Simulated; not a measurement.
## Electronic structure of TiCo in real space

Input file:

```
crystal:
  lattice:
    - [3.020986, -0.054844, 0.022519]
    - [-0.054844, 2.945346, -0.012837]
    - [0.022519, -0.012837, 2.993723]
  atoms:
    - { symbol: Co, position: [0.5, 0.5, 0.5], spin: 2.0 }
    - { symbol: Ti, position: [0.0, 0.0, 0.0], spin: 1.0 }
hamiltonian:
  xc: pbe
  pseudopotentials:
    kind: nc
    accuracy: standard
    paw: { Co: Co_ONCV_PBE-1.2.nc.paw, Ti: Ti_ONCV_PBE-1.2.nc.paw }
  dispersion: d4
magnetization:
  spin_polarized: true
kpoints:
  mp_grid: { grid: [7, 7, 7] }
scf:
  occupations: { method: tetrahedron }
output:
  forces: true
  stress: true
  write_density: true
  write_potential: true
  elf: true
  volumetric_format: npy
```

Command:

```sh
dft run input.yaml --threads 2 --pin off --max-ram 5120MiB --backend cpu --events-out ev --progress --plain --runs-dir out
```

Below, planes, directions and counts refer to the conventional cell (a = 2.95 Å, b = 2.99 Å, c = 3.02 Å, α = 89.14°, β = 87.89°, γ = 89.50°).

Space group P-1; a structure from a database of computed crystals, not necessarily the ambient phase; changed on purpose from its base cell (cell strained at random at fixed volume); computed pressure about −3 GPa in this cell; spin-polarised.

Method: Kohn-Sham DFT of a periodic cell, PBE with D4, SG15 NC.

In a pseudopotential calculation such maps are meaningful between the atoms, not at the nuclei.

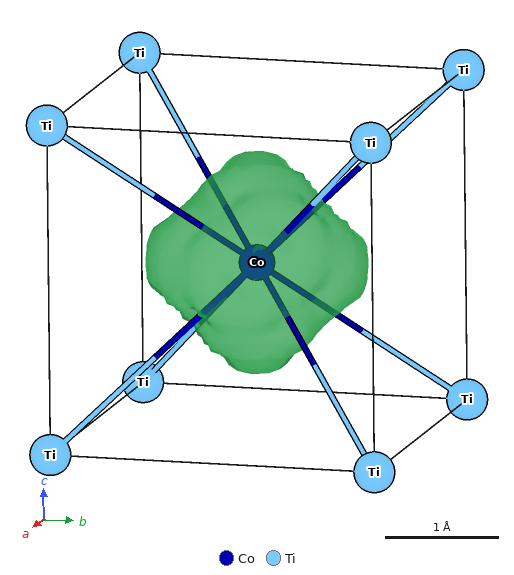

Figure 1. Isosurfaces of the spin density (up minus down) at +0.06 (green) and −0.06 e/Å³ (red), seen slightly off an axis. Sticks mark near contacts.

Which atoms carry the moments, and with what signs?

The largest spin moments sit on Co: +1.0 μB in one cell of 2 atoms: parallel main moments, as they must be, since the calculation's own cell holds one magnetic site. The cell of the calculation (2 atoms) carries 0.9 μB of net spin moment.

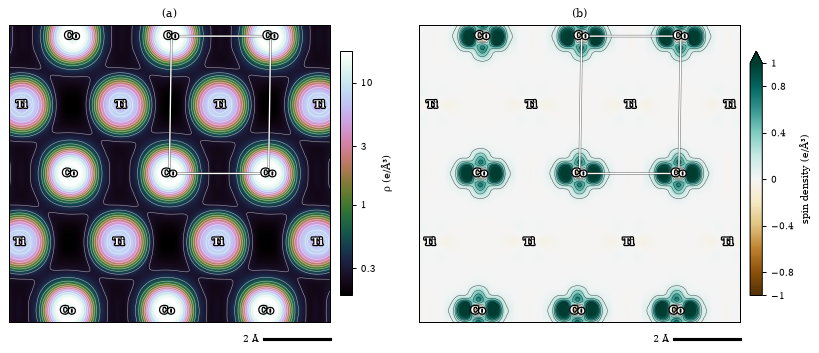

Figure 2. (a) valence charge density (pseudo); (b) spin density on the (110) plane of the conventional cell.

What does the map show?

- Atoms in the plane: Co and Ti.
- Ti–Co (2.56 Å): ρ is about 0.3 e/Å³ halfway.
- Ti–Co (2.60 Å): the density is about 0.28 e/Å³ at the midpoint.
- Between the atoms the lowest density in this plane is 0.18 e/Å³.

Does the calculation make it a metal, or give it a gap?

It is gapless in this calculation (a metal or semimetal).

The run behind this (2 atoms in its input) took 76 s of wall time on 2 threads of Arm Neoverse N1, with a peak memory of 0.68 GiB. The host was shared with other jobs. The program was a development build.
